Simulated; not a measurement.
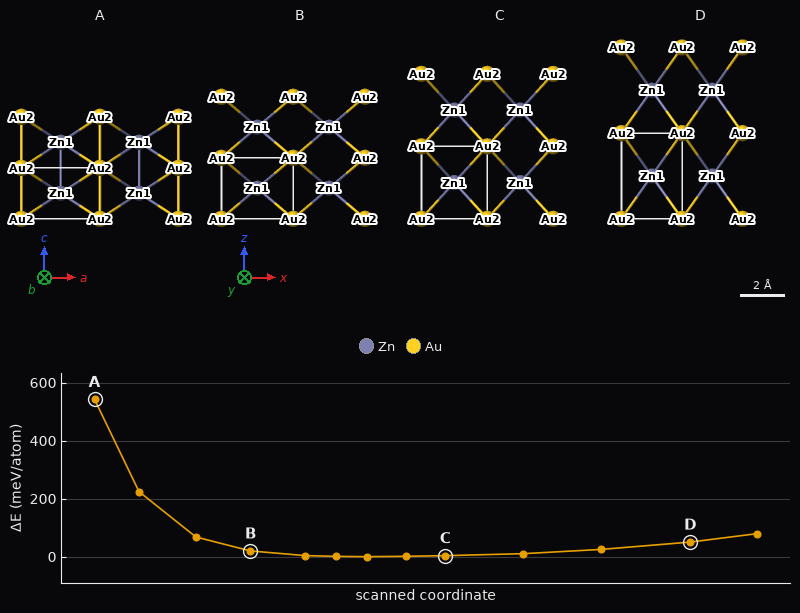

A scan of crystalline ZnAu (Pm-3m) along one coordinate. x, y and z are the Cartesian axes of the input. A ball-and-stick model of the cell of the calculation, repeated 2 × 2 × 2 with one cell outlined, seen along the b axis.

All numbers below come from DFT PBE, scalar-relativistic, plane waves, PAW. Settings: plane-wave cutoff 420 eV; k-point mesh 16 × 16 × 16; occupations gaussian; smearing width 0.15 eV; no spin polarisation. Energies (free energies at the smearing named) are counted from the cell as listed in its source, which wasn't relaxed.

Q: Which coordinate changes from frame to frame?

A: The ratio of the cell's length along z to its lengths across, counted as 1 for the reference, is changed at fixed volume (a tetragonal or Bain path), with the atoms kept at their fractional coordinates. In the frames the relative ratio is 0.65 (A), 0.85 (B), 1.10 (C), 1.414 (D). The lowest computed point lies at the relative ratio 1.00 (0 meV/atom). The unrelaxed reference is under a pressure of 4.8 GPa. The distortion takes the space group from Pm-3m to P4/mmm. At the relative ratio 1.50 the cell of the drawing goes a 3.147 → 2.749 Å, b 3.147 → 2.749 Å, c 3.147 → 4.124 Å.

Timing: 13 of the runs behind this (PBE single point; inputs of 2 atoms) needed 5.6 to 18 s of wall time each (median 13 s), on one thread of Arm Neoverse V1. Launch command: `dft run input.yaml --threads 1 --pin off --max-ram 2560MiB --backend cpu --events-out ev --progress --plain --runs-dir out`. The hosts were shared, and the program was a development build.
